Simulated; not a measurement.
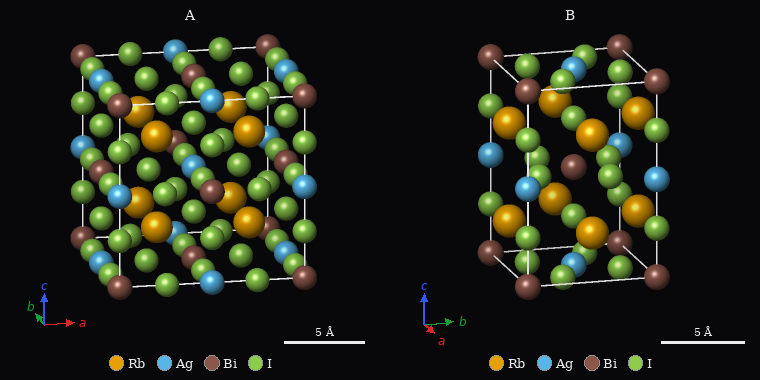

Two structures of Rb2AgBiI6, each relaxed to rest (conventional cells in solid outline, small ones repeated, not to one scale). Method: DFT PBEsol, scalar-relativistic, plane waves, PAW, without spin polarisation.

**What structure does each panel show?**

A: double perovskite (elpasolite, K₂NaAlF₆ type), Fm-3m. B: 20 atoms a cell on a body-centred tetragonal lattice, I4/m.

**Which structure is more stable?**

B is lower, by 24 meV/atom at this level of theory (energies at zero smearing). Volumes: A 42.2, B 40.7 Å³/atom.

Time and hardware: of two timed runs behind this (PBEsol cell relaxation), the shorter needed 26 s of wall time and the longer 84 s, on 2 threads of AMD EPYC 9R45 (Zen 5). Shared hosts; development build.
